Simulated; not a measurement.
The structure in question:

```
Zn Au
1.0
     4.45053    0.00000    0.00000
    -2.22527    3.85427    0.00000
     0.00000    0.00000    5.45076
Zn Au
3 3
Cartesian
  0.0000 0.0000 0.0000
  2.2253 1.2848 1.8169
  0.0000 2.5695 3.6338
  0.0000 0.0000 2.8454
  2.2253 1.2848 4.6623
  0.0000 2.5695 1.0285
```

**Summarise the structure in words.**

Its composition is ZnAu. The atoms follow space group R3m (No. 160); the Bravais lattice is rhombohedral (trigonal R). Content of the cell: 3 Zn, 3 Au (Z = 3). Zn is linked to eight Au in a distorted cubic arrangement at 2.61 to 2.85 Å. Each Au is bonded to eight Zn in a distorted cubic arrangement at 2.61 to 2.85 Å. The bonds build a three-dimensional framework.

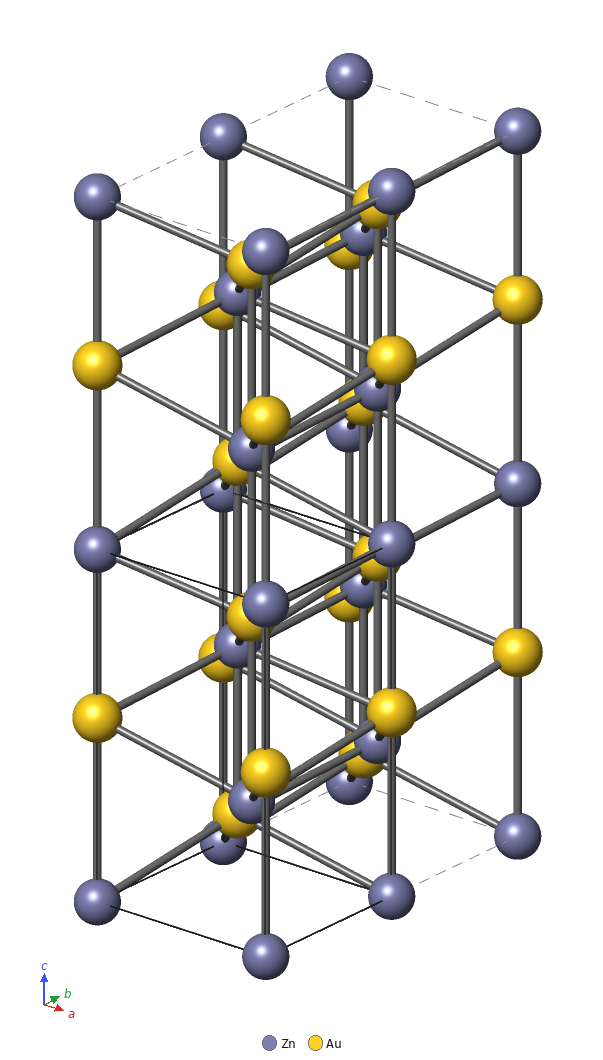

Ball-and-stick drawing of the structure, looking slightly off an axis. 1×2×2 cells are drawn; the solid outline is the conventional unit cell.

The initial geometry was a structure as deposited in the Crystallography Open Database. The cell was then strained or its atoms displaced on purpose. An electronic-structure calculation with the program was run on it.

At this level of theory the cell isn't at rest (compressed, at 6 GPa), so its distances can differ from those at equilibrium, the more so the softer the solid.

Run time: the run behind this (2 atoms in its input) needed 11 s of wall time on one thread (processor not recorded). The program was a development build.
